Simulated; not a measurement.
System: ZrS₂, space group P-3m1 (No. 164).

The given structure:
```yaml
crystal:
  lattice:
    - [3.57836, 0.00000, 0.00000]
    - [-1.78918, 3.09895, 0.00000]
    - [0.00000, 0.00000, 5.53623]
  atoms:
    - { symbol: Zr, position: [0.00000, 0.00000, 0.00000] }
    - { symbol: S, position: [0.33333, 0.66667, 0.26489] }
    - { symbol: S, position: [0.66667, 0.33333, 0.73511] }
```

Method: all atoms of one element of a crystal moved along a line, all else fixed, by plane-wave density functional theory with PAW datasets, free energies less that of the undisturbed cell, pressure positive in compression; scalar-relativistic. Level: PBEsol with D3(BJ), no spin polarisation.

- wave cutoff: 420 eV
- k mesh: 12×12×6
- occupations: Gaussian
- smearing width: 0.03 eV
- k shift: (0, 0, 0) (mesh steps)
- start: relaxed
- moved element: S
- direction: (−0.5383, −0.3108, 0.7833) (Cartesian unit vector)

The points at displacement −0.225, −0.075, 0.15 and 0.3 follow from computed ones by symmetry.

Predict the energy change, force along the direction (sum over moved atoms) and pressure against displacement. The displacement takes the values −0.3000, −0.2250, −0.1500, −0.0750, 0.0000, 0.0375, 0.0750, 0.1125, 0.1500, 0.1875, 0.2250, 0.2625, 0.3000 Å.

The energy rises on both sides of the starting structure, which is therefore a minimum along this path. The energy change is 0.5872 eV/cell at displacement −0.3000 Å and 0.5872 eV/cell at 0.3000 Å; the lowest computed point is at displacement 0.0000 Å (0.0000 eV/cell), in a single well. The force along the direction (sum over moved atoms) falls from 4.48 eV/Å at displacement −0.3000 Å to −4.48 eV/Å at 0.3000 Å, and changes sign near 0.000 Å. The pressure goes from 3.549 GPa at displacement −0.3000 Å to 3.549 GPa at 0.3000 Å, not monotonically, with a low of 0.004 GPa at 0.0000 Å.

| displacement (Å) | energy change (eV/cell) | force along the direction (sum over moved atoms) (eV/Å) | pressure (GPa) |
| --- | --- | --- | --- |
| −0.3000 | 0.5872 | 4.48 | 3.549 |
| −0.2250 | 0.3086 | 3.00 | 1.899 |
| −0.1500 | 0.1296 | 1.81 | 0.808 |
| −0.0750 | 0.0312 | 0.84 | 0.198 |
| 0.0000 | 0.0000 | 0.00 | 0.004 |
| 0.0375 | 0.0077 | −0.41 | 0.052 |
| 0.0750 | 0.0312 | −0.84 | 0.198 |
| 0.1125 | 0.0713 | −1.30 | 0.447 |
| 0.1500 | 0.1296 | −1.81 | 0.808 |
| 0.1875 | 0.2079 | −2.38 | 1.289 |
| 0.2250 | 0.3086 | −3.00 | 1.899 |
| 0.2625 | 0.4341 | −3.70 | 2.649 |
| 0.3000 | 0.5872 | −4.48 | 3.549 |

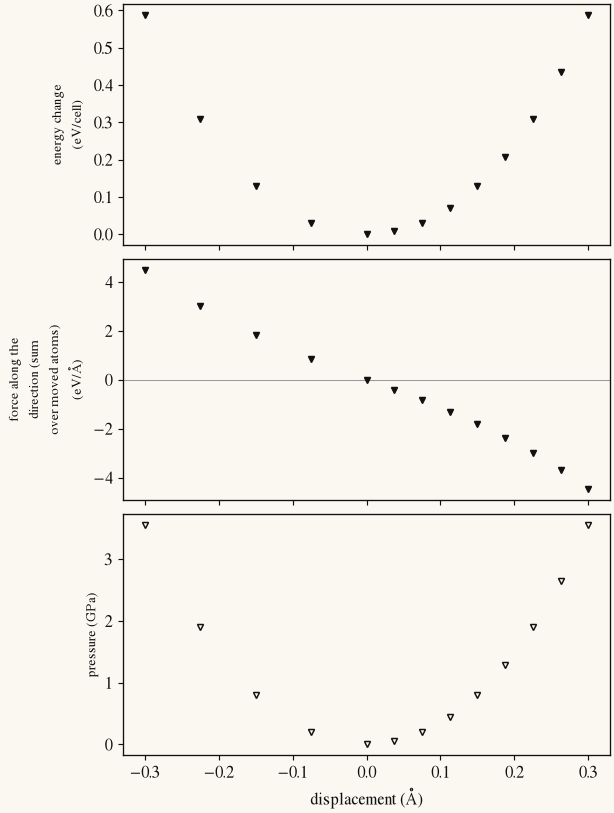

Cost: 9 of the runs behind this (PBEsol+D3(BJ) single point; inputs of 3 atoms) needed 8.7 to 37 s of wall time each (median 29 s), on one thread of Arm Neoverse V1. Launch command: `dft run input.yaml --threads 1 --pin off --max-ram 2560MiB --backend cpu --events-out ev --progress --plain --runs-dir out`. The hosts were shared, so the times are rough. The program was a development build.
